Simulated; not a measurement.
# Geometry relaxation, with input and output: SiC (part 3 of 3)

SiC (slab, 20 atoms in the cell); DFT r2SCAN, scalar-relativistic, plane waves, PAW, no spin polarisation; cutoff 500 eV, 9×5×1 k-mesh, Gaussian smearing of 0.05 eV. The structure derives from an entry of the Crystallography Open Database. It belongs to a series of runs on one base structure; here: (1 0 1) slab, atoms relaxed.

Geometry of the input (Å; fractional positions):
```
3.0752  0.0000  0.0000
-1.5376  5.7076  0.0000
0.0000  0.0000  26.3849
C  0.3875  0.7750  0.2843
Si 0.8752  0.7504  0.3251
Si 0.1433  0.2867  0.3400
C  0.7282  0.4564  0.3586
C  0.9964  0.9927  0.3735
Si 0.4841  0.9681  0.4144
Si 0.7522  0.5044  0.4293
C  0.3371  0.6742  0.4479
C  0.6052  0.2104  0.4628
Si 0.0929  0.1858  0.5036
Si 0.3611  0.7221  0.5185
C  0.9459  0.8919  0.5372
C  0.2141  0.4282  0.5521
Si 0.7018  0.4036  0.5929
Si 0.9699  0.9399  0.6078
C  0.5548  0.1096  0.6265
C  0.8229  0.6459  0.6414
Si 0.3106  0.6213  0.6822
Si 0.5788  0.1576  0.6971
C  0.1637  0.3273  0.7157
```

## Trajectory as extended XYZ, continued
```
20
Lattice="3.0752 0.0000 0.0000 -1.5376 5.7076 0.0000 0.0000 0.0000 26.3849" Properties=species:S:1:pos:R:3:forces:R:3 step=2 energy=-8903.08758
C     0.0003    4.3990    7.5781    0.0001  -0.3248   1.3612
Si    1.5378    4.2791    8.5757   -0.0004   0.0930  -1.6736
Si   -0.0002    1.6536    9.0155   -0.0013   0.2972   0.4645
C     1.5375    2.6065    9.4722    0.0019  -0.5446  -0.2626
C     1.5374    5.6719    9.8607   -0.0006   0.4708   0.1006
Si   -0.0002    5.5345   10.9321    0.0001  -0.0786  -0.0863
Si    1.5374    2.8809   11.3331   -0.0010  -0.0075   0.1356
C    -0.0002    3.8559   11.8156    0.0007  -0.0150  -0.0941
C     1.5373    1.2057   12.2193    0.0006   0.1161  -0.0210
Si   -0.0003    1.0700   13.2984    0.0003  -0.0805   0.0817
Si   -0.0002    4.1242   13.6799    0.0007   0.0628   0.0878
C     1.5374    5.0911   14.1648   -0.0016  -0.0783  -0.0741
C    -0.0001    2.4544   14.5810    0.0011   0.0948  -0.0835
Si    1.5375    2.3213   15.6663   -0.0015  -0.2294   0.1281
Si    1.5376    5.3599   16.0255    0.0025   0.0796   0.1488
C     1.5376    0.6157   16.4874   -0.0055  -0.1709  -0.3931
C     1.5379    3.7104   16.9490    0.0023   0.1554  -0.1834
Si    0.0003    3.5571   18.0345    0.0010  -0.3840   0.4114
Si    1.5380    0.8699   18.3553   -0.0062   0.7048   0.7811
C     0.0007    1.8162   18.7306    0.0068  -0.1611  -0.8280
20
Lattice="3.0752 0.0000 0.0000 -1.5376 5.7076 0.0000 0.0000 0.0000 26.3849" Properties=species:S:1:pos:R:3:forces:R:3 step=3 energy=-8903.31481
C     0.0001    4.2657    7.6607    0.0011  -0.7370   0.0776
Si    1.5377    4.2481    8.5408   -0.0021   0.4259  -0.2047
Si   -0.0003    1.6670    9.0748    0.0009   0.2206   0.1089
C     1.5374    2.5841    9.4828    0.0001  -0.0791   0.0600
C     1.5372    5.6793    9.8505    0.0000   0.0696  -0.0417
Si   -0.0004    5.5327   10.9240   -0.0001   0.0237  -0.0678
Si    1.5373    2.8804   11.3477    0.0001   0.0249   0.0770
C    -0.0003    3.8566   11.8108   -0.0004   0.0294  -0.0298
C     1.5372    1.2064   12.2231    0.0002  -0.0043  -0.0088
Si   -0.0004    1.0667   13.3075    0.0003   0.0055  -0.0508
Si   -0.0004    4.1252   13.6802   -0.0002  -0.0127   0.0743
C     1.5371    5.0856   14.1586    0.0030   0.0535  -0.0194
C    -0.0001    2.4584   14.5816   -0.0024   0.0123  -0.0190
Si    1.5374    2.3185   15.6741    0.0038  -0.0050  -0.0040
Si    1.5374    5.3694   16.0202   -0.0027   0.0492   0.0545
C     1.5371    0.6125   16.4751    0.0110   0.0546   0.0083
C     1.5387    3.7339   16.9341   -0.0061   0.0743   0.0349
Si    0.0011    3.6051   18.0314   -0.0037  -0.1419  -0.0658
Si    1.5382    0.9225   18.3748    0.0227  -0.0056  -0.2462
C     0.0013    1.8594   18.6220   -0.0256  -0.0577   0.2649
20
Lattice="3.0752 0.0000 0.0000 -1.5376 5.7076 0.0000 0.0000 0.0000 26.3849" Properties=species:S:1:pos:R:3:forces:R:3 step=4 energy=-8903.50773
C     0.0000    4.0693    7.6815    0.0004  -1.0550  -0.3405
Si    1.5376    4.2356    8.5146   -0.0005   0.5739   0.4088
Si   -0.0002    1.7023    9.1103    0.0010   0.4949  -0.2393
C     1.5375    2.5950    9.5052   -0.0012   0.0011   0.4207
C     1.5372    5.6997    9.8301    0.0007  -0.2325  -0.3176
Si   -0.0004    5.5469   10.9086    0.0002   0.0468   0.0192
Si    1.5373    2.8967   11.3634    0.0014   0.0331   0.0163
C    -0.0003    3.8740   11.8105   -0.0008   0.0964   0.0342
C     1.5374    1.2167   12.2207   -0.0003  -0.0373  -0.0268
Si   -0.0002    1.0748   13.3059    0.0003   0.0198  -0.0275
Si   -0.0002    4.1368   13.6844    0.0009   0.0183   0.0155
C     1.5374    5.0957   14.1575    0.0012   0.0579   0.0324
C     0.0000    2.4684   14.5799   -0.0011  -0.0194  -0.0149
Si    1.5376    2.3249   15.6753    0.0015   0.1071  -0.0747
Si    1.5377    5.3809   16.0212    0.0020  -0.0684  -0.0247
C     1.5377    0.6200   16.4661    0.0010   0.0647   0.1172
C     1.5381    3.7443   16.9340   -0.0065   0.0277   0.0526
Si    0.0003    3.6050   18.0346    0.0033  -0.0268  -0.1781
Si    1.5387    0.9325   18.3656   -0.0093  -0.1656  -0.2704
C     0.0005    1.8579   18.6054    0.0061   0.0643   0.3988
20
Lattice="3.0752 0.0000 0.0000 -1.5376 5.7076 0.0000 0.0000 0.0000 26.3849" Properties=species:S:1:pos:R:3:forces:R:3 step=5 energy=-8903.73116
C     0.0000    3.8774    7.7160   -0.0022  -1.0762  -0.4853
Si    1.5375    4.2151    8.5029    0.0017   0.6038   0.6704
Si   -0.0002    1.7464    9.1248    0.0019   0.5530  -0.5983
C     1.5375    2.6104    9.5399   -0.0034  -0.1687   0.7689
C     1.5372    5.7060    9.7978    0.0022  -0.1959  -0.5212
Si   -0.0004    5.5556   10.8921   -0.0001   0.0636   0.0468
Si    1.5373    2.9108   11.3758    0.0013   0.0696   0.0788
C    -0.0003    3.8896   11.8121   -0.0001   0.1386   0.1014
C     1.5374    1.2244   12.2167   -0.0001  -0.0946  -0.0726
Si   -0.0002    1.0810   13.3042    0.0001   0.0223  -0.0401
Si   -0.0002    4.1488   13.6856    0.0006   0.0218  -0.0189
C     1.5374    5.1045   14.1577    0.0006   0.0865   0.0559
C     0.0000    2.4775   14.5762   -0.0009  -0.0469  -0.0324
Si    1.5376    2.3325   15.6727    0.0014   0.0861  -0.0742
Si    1.5376    5.3890   16.0206    0.0001  -0.0419  -0.0419
C     1.5375    0.6262   16.4663    0.0032   0.1212   0.0570
C     1.5381    3.7535   16.9281   -0.0020  -0.0023   0.0778
Si    0.0006    3.6146   18.0284   -0.0022  -0.0169  -0.1550
Si    1.5383    0.9461   18.3614    0.0062  -0.2244  -0.2658
C     0.0007    1.8680   18.5959   -0.0082   0.1018   0.4492
20
Lattice="3.0752 0.0000 0.0000 -1.5376 5.7076 0.0000 0.0000 0.0000 26.3849" Properties=species:S:1:pos:R:3:forces:R:3 step=7 energy=-8904.30898
C     0.0000    3.4953    7.8070   -0.0051  -0.0902   0.0328
Si    1.5374    4.1607    8.5255    0.0052  -0.3844  -0.0147
Si   -0.0002    1.8601    9.0527    0.0003   0.3643  -0.2489
C     1.5374    2.6094    9.6702    0.0010  -0.4589  -0.0224
C     1.5373    5.7073    9.6653   -0.0004   0.1078  -0.1091
Si   -0.0002    5.5724   10.8347    0.0000   0.1514  -0.2112
Si    1.5375    2.9375   11.4209    0.0000   0.1969   0.4146
C    -0.0001    3.9329   11.8287    0.0001   0.0753   0.0592
C     1.5375    1.2228   12.1984   -0.0002  -0.0537   0.0297
Si   -0.0001    1.0869   13.2919   -0.0003   0.0154  -0.1011
Si   -0.0001    4.1821   13.6877   -0.0008   0.0619  -0.0101
C     1.5375    5.1304   14.1681    0.0007   0.0060   0.1009
C     0.0000    2.4951   14.5580   -0.0010  -0.0118  -0.0124
Si    1.5376    2.3541   15.6562    0.0008   0.0235  -0.0424
Si    1.5376    5.4102   16.0221   -0.0034   0.1119  -0.0316
C     1.5373    0.6528   16.4674    0.0047   0.0980   0.0640
C     1.5380    3.7739   16.9206    0.0036  -0.0996   0.0790
Si    0.0008    3.6259   18.0163   -0.0056  -0.0249  -0.0369
Si    1.5377    0.9736   18.3575    0.0179  -0.0910  -0.1416
C     0.0008    1.8941   18.6259   -0.0174   0.0054   0.2018
20
Lattice="3.0752 0.0000 0.0000 -1.5376 5.7076 0.0000 0.0000 0.0000 26.3849" Properties=species:S:1:pos:R:3:forces:R:3 step=8 energy=-8904.26817 accepted=F
C    -0.0003    3.3280    7.7846    0.0100   1.0622  -0.3640
Si    1.5377    4.0490    8.4884   -0.0096   0.0008  -0.0116
Si   -0.0001    1.8448    8.9769    0.0035  -0.4254   0.7355
C     1.5377    2.5316    9.6699   -0.0035   0.1663   0.8426
C     1.5376    5.6921    9.5775   -0.0006  -0.5616   0.0492
Si    0.0000    5.5956   10.7733    0.0001  -0.0281  -0.0350
Si    1.5376    2.9542   11.4516   -0.0011   0.1620  -0.8539
C     0.0000    3.9675   11.8347    0.0005   0.0025  -0.1012
C     1.5375    1.2404   12.1968    0.0003  -0.2865  -0.0341
Si   -0.0001    1.1124   13.2888   -0.0001   0.0206   0.0061
Si   -0.0001    4.2273   13.7011    0.0010  -0.0776  -0.1015
C     1.5375    5.1704   14.1921   -0.0008  -0.0456   0.0602
C     0.0000    2.5281   14.5641    0.0027  -0.0217  -0.0274
Si    1.5377    2.3865   15.6678   -0.0040   0.0962  -0.1398
Si    1.5377    5.4532   16.0464    0.0071  -0.2813   0.0606
C     1.5380    0.6970   16.4927   -0.0126  -0.1526  -0.0065
C     1.5376    3.7864   16.9534   -0.0085   0.2838  -0.0876
Si   -0.0008    3.6261   18.0494    0.0161  -0.0140  -0.0758
Si    1.5386    0.9858   18.3743   -0.0488   0.1204   0.1729
C    -0.0005    1.9009   18.6911    0.0485  -0.0209  -0.0869
20
Lattice="3.0752 0.0000 0.0000 -1.5376 5.7076 0.0000 0.0000 0.0000 26.3849" Properties=species:S:1:pos:R:3:forces:R:3 step=9 energy=-8904.36067
C    -0.0001    3.4218    7.7930    0.0034  -0.0217   0.1538
Si    1.5376    4.0794    8.5216   -0.0032   0.0629  -0.1140
Si    0.0000    1.8469    9.0326   -0.0019   0.0064  -0.1106
C     1.5376    2.5514    9.6985    0.0021  -0.0374  -0.0849
C     1.5375    5.6811    9.6161   -0.0009  -0.0240   0.0027
Si   -0.0001    5.5842   10.7884    0.0003   0.0220   0.0608
Si    1.5375    2.9536   11.4403   -0.0003   0.0877   0.0813
C    -0.0001    3.9592   11.8272    0.0000  -0.0335   0.0280
C     1.5374    1.2254   12.1909   -0.0002  -0.0393  -0.0010
Si   -0.0002    1.0983   13.2801    0.0002  -0.0011  -0.0042
Si   -0.0002    4.2108   13.6874   -0.0002   0.0060  -0.0099
C     1.5374    5.1533   14.1812   -0.0001  -0.0164   0.0384
C    -0.0001    2.5141   14.5478    0.0006  -0.0068   0.0333
Si    1.5375    2.3766   15.6482   -0.0005  -0.0271  -0.0040
Si    1.5375    5.4353   16.0342   -0.0004   0.0097   0.0057
C     1.5373    0.6817   16.4811   -0.0003   0.0055   0.0430
C     1.5380    3.7846   16.9315    0.0012   0.0240   0.0246
Si    0.0005    3.6252   18.0262   -0.0007  -0.0214  -0.0308
Si    1.5379    0.9887   18.3726   -0.0009   0.0468  -0.0589
C     0.0006    1.9059   18.6761    0.0017  -0.0423  -0.0533
20
Lattice="3.0752 0.0000 0.0000 -1.5376 5.7076 0.0000 0.0000 0.0000 26.3849" Properties=species:S:1:pos:R:3:forces:R:3 step=10 energy=-8904.36165
C     0.0000    3.4243    7.8034   -0.0040   0.0336  -0.0269
Si    1.5374    4.0892    8.5167    0.0036  -0.0134   0.0376
Si   -0.0001    1.8532    9.0269    0.0007  -0.0160   0.0346
C     1.5376    2.5552    9.6966   -0.0003   0.0045   0.1049
C     1.5373    5.6839    9.6164    0.0007   0.0115   0.0345
Si   -0.0003    5.5884   10.7943   -0.0002   0.0034  -0.0499
Si    1.5374    2.9602   11.4470   -0.0003  -0.0770  -0.1294
C    -0.0002    3.9618   11.8350    0.0001  -0.0157  -0.0217
C     1.5374    1.2241   12.1955    0.0001   0.0540  -0.0164
Si   -0.0002    1.0957   13.2842   -0.0002  -0.0091  -0.0020
Si   -0.0002    4.2092   13.6934    0.0001   0.0071   0.0151
C     1.5373    5.1503   14.1879   -0.0003   0.0024  -0.0514
C    -0.0001    2.5108   14.5520    0.0001   0.0037  -0.0137
Si    1.5375    2.3730   15.6486   -0.0003   0.0086   0.0018
Si    1.5375    5.4335   16.0357    0.0002  -0.0067  -0.0168
C     1.5373    0.6790   16.4795   -0.0005  -0.0348  -0.0665
C     1.5382    3.7835   16.9299    0.0007   0.0022  -0.0175
Si    0.0007    3.6197   18.0184   -0.0007  -0.0230   0.0495
Si    1.5380    0.9849   18.3558    0.0004   0.0455   0.1096
C     0.0009    1.8976   18.6578    0.0000   0.0190   0.0245
20
Lattice="3.0752 0.0000 0.0000 -1.5376 5.7076 0.0000 0.0000 0.0000 26.3849" Properties=species:S:1:pos:R:3:forces:R:3 step=11 energy=-8904.36334
C    -0.0001    3.4269    7.8030    0.0037  -0.0028   0.0016
Si    1.5376    4.0880    8.5195   -0.0038  -0.0031   0.0092
Si   -0.0001    1.8505    9.0267   -0.0003   0.0110   0.0080
C     1.5375    2.5522    9.6967    0.0006  -0.0042  -0.0172
C     1.5374    5.6832    9.6183    0.0000  -0.0006  -0.0073
Si   -0.0002    5.5872   10.7922    0.0000  -0.0030   0.0100
Si    1.5374    2.9566   11.4416    0.0001   0.0031   0.0050
C    -0.0002    3.9593   11.8310   -0.0001  -0.0053  -0.0121
C     1.5374    1.2250   12.1929   -0.0001   0.0036   0.0002
Si   -0.0002    1.0963   13.2819    0.0000   0.0032  -0.0045
Si   -0.0002    4.2091   13.6903    0.0000  -0.0042  -0.0033
C     1.5373    5.1509   14.1836   -0.0001  -0.0049   0.0072
C    -0.0001    2.5113   14.5505    0.0001   0.0028   0.0028
Si    1.5375    2.3733   15.6486    0.0000  -0.0057  -0.0021
Si    1.5375    5.4333   16.0344    0.0000   0.0001  -0.0012
C     1.5373    0.6784   16.4803   -0.0002   0.0044  -0.0014
C     1.5382    3.7835   16.9308    0.0000   0.0042   0.0021
Si    0.0007    3.6204   18.0220    0.0003   0.0023  -0.0023
Si    1.5381    0.9901   18.3640   -0.0002   0.0035   0.0005
C     0.0009    1.9018   18.6667    0.0002  -0.0043   0.0047
20
Lattice="3.0752 0.0000 0.0000 -1.5376 5.7076 0.0000 0.0000 0.0000 26.3849" Properties=species:S:1:pos:R:3:forces:R:3 step=12 energy=-8904.36334
C    -0.0001    3.4269    7.8030    0.0037  -0.0025   0.0017
Si    1.5376    4.0880    8.5195   -0.0038  -0.0032   0.0088
Si   -0.0001    1.8505    9.0267   -0.0003   0.0111   0.0081
C     1.5375    2.5522    9.6967    0.0005  -0.0047  -0.0171
C     1.5374    5.6832    9.6183    0.0000  -0.0008  -0.0076
Si   -0.0002    5.5872   10.7922    0.0000  -0.0030   0.0099
Si    1.5374    2.9566   11.4416    0.0001   0.0033   0.0053
C    -0.0002    3.9593   11.8310   -0.0001  -0.0055  -0.0117
C     1.5374    1.2250   12.1929   -0.0001   0.0039   0.0004
Si   -0.0002    1.0963   13.2819    0.0000   0.0032  -0.0046
Si   -0.0002    4.2091   13.6903    0.0000  -0.0042  -0.0035
C     1.5373    5.1509   14.1836   -0.0001  -0.0048   0.0074
C    -0.0001    2.5113   14.5505    0.0001   0.0027   0.0026
Si    1.5375    2.3733   15.6486    0.0000  -0.0057  -0.0021
Si    1.5375    5.4333   16.0344    0.0000   0.0000  -0.0013
C     1.5373    0.6784   16.4803   -0.0002   0.0044  -0.0014
C     1.5382    3.7835   16.9308    0.0000   0.0042   0.0022
Si    0.0007    3.6204   18.0220    0.0003   0.0020  -0.0024
Si    1.5381    0.9901   18.3640   -0.0002   0.0038   0.0005
C     0.0009    1.9018   18.6667    0.0002  -0.0043   0.0047
```

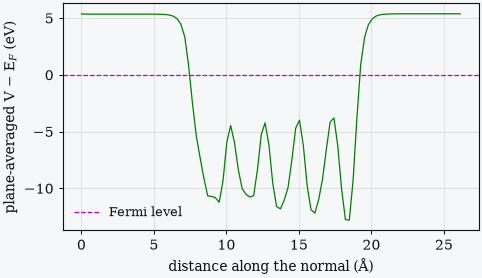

Fig. 1: Plane average of the electrostatic potential energy of an electron across the cell, from the Fermi level. The vacuum level lies 5.39 eV above the Fermi level on the upper side and 5.36 eV on the lower.

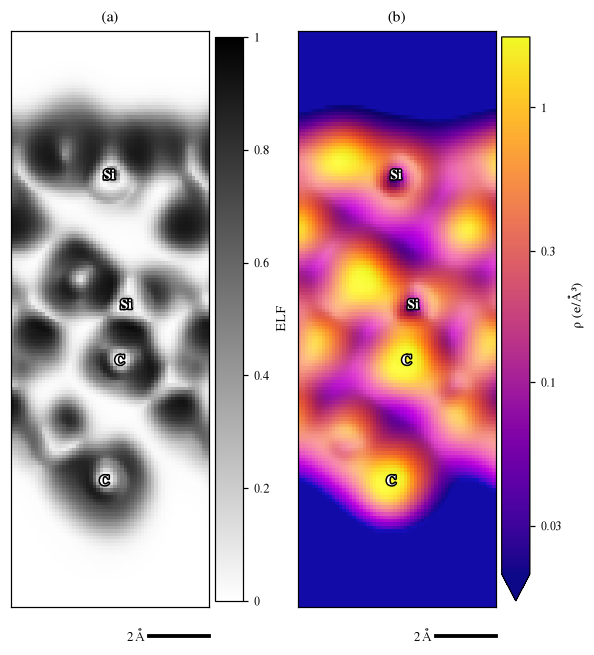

Fig. 2: (a) electron localisation function; (b) valence electron density on the (100) plane of the calculation cell, a cut from vacuum to vacuum. The section cuts through C and Si sites. Si–C (1.88 Å): the density is about 0.92 e/Å³ at the midpoint; the ELF peaks at about 0.95 between the atoms (a shared electron pair). The density dies away to nearly zero in the vacuum. Core electrons are frozen (PAW), so the fields are smoothed inside the atomic spheres.

The r2SCAN relaxation behind this (20 atoms in its input) took 27 min of wall time on 2 threads of Arm Neoverse V2, with a peak memory of 2.1 GiB. Command: `dft run input.yaml --threads 2 --pin off --max-ram 5120MiB --backend cpu --events-out ev --progress --plain --runs-dir out`. The host was shared, so the time is rough. The program was a development build.
